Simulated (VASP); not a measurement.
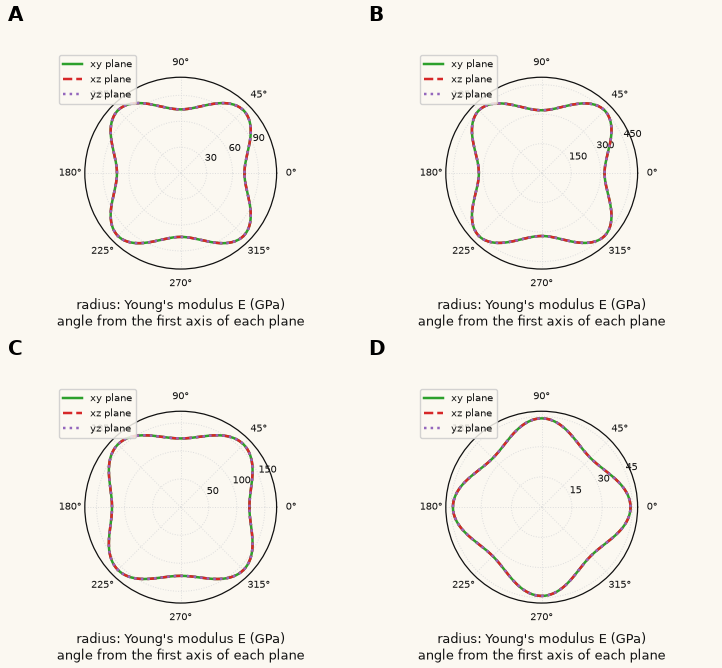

Each panel shows the Young's modulus as a function of direction in the xy, xz and yz planes for one of these solids: GaAs, F-43m (No. 216), 23.8 Å³/atom; NaCl, Fm-3m (No. 225), 23.1 Å³/atom; Si, Fd-3m (No. 227), 20.4 Å³/atom; SiC, F-43m (No. 216), 10.5 Å³/atom.

Method: plane-wave DFT, no spin polarisation; elastic constants in Voigt order on the axes of the given cell (VASP 6.6.1). Level: PBE.

### Which panel belongs to which solid?

A is GaAs (E along x, y, z: 73.8, 73.8, 73.8 GPa); B is SiC (E along x, y, z: 320, 320, 320 GPa); C is Si (E along x, y, z: 122, 122, 122 GPa); D is NaCl (E along x, y, z: 44.1, 44.1, 44.1 GPa).

Timing: 4 timed runs behind this (inputs of 2 atoms) needed 4.3 to 15 min of wall time each, on one MPI rank of various Intel Xeon processors. The hosts were shared with other jobs.
